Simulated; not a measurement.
Start from this file.

```
W Se
1.0
     3.31794    0.00000    0.00000
    -1.65897    2.87342    0.00000
     0.00000    0.00000   16.65814
W Se
1 2
Cartesian
  0.0000 0.0000 8.2841
  0.0000 1.9156 9.9463
  0.0000 1.9156 6.7118
```

Q: Summarise the structure in words.

A: It has the composition WSe2. The cell comprises 1 formula unit: 1 W, 2 Se. The polyhedra are WSe6 trigonal prisms; they share edges. W is coordinated by six Se in a trigonal prismatic arrangement at 2.48 to 2.54 Å. The Se atoms are each bonded to three W in a trigonal pyramidal arrangement at 2.48 to 2.54 Å. Some metal-metal contacts may not be counted. The contacts within bonding distance build WSe2 layers parallel to (001).

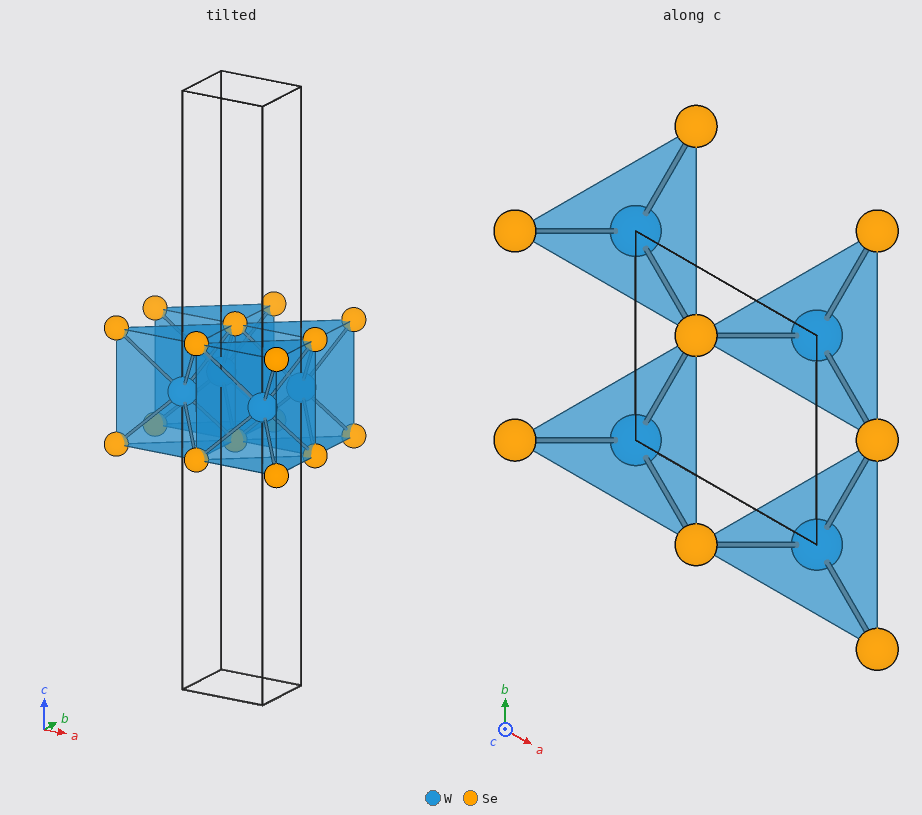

Structure drawing (polyhedral), viewed slightly off an axis and along the c axis. The frame is the simulation cell; atoms at its boundary are shown with their periodic copies. A few atoms beyond the faces are included. Colours: tungsten blue, selenium orange.

The cell started as a structure listed in the Materials Project. The cell was then strained or its atoms displaced on purpose. The program was used for an electronic-structure calculation on it.

At this level of theory the cell isn't at rest (forces up to 1.4 eV/Å), so its distances can differ from those at equilibrium, the more so the softer the solid.

The PBEsol single point behind this (3 atoms in its input) needed 18 s (wall time) on one thread (processor not recorded). Command: `dft run input.yaml --threads 1 --pin off --max-ram 1331MiB --backend cpu --events-out ev --progress --plain --runs-dir out`. The program was a development build.
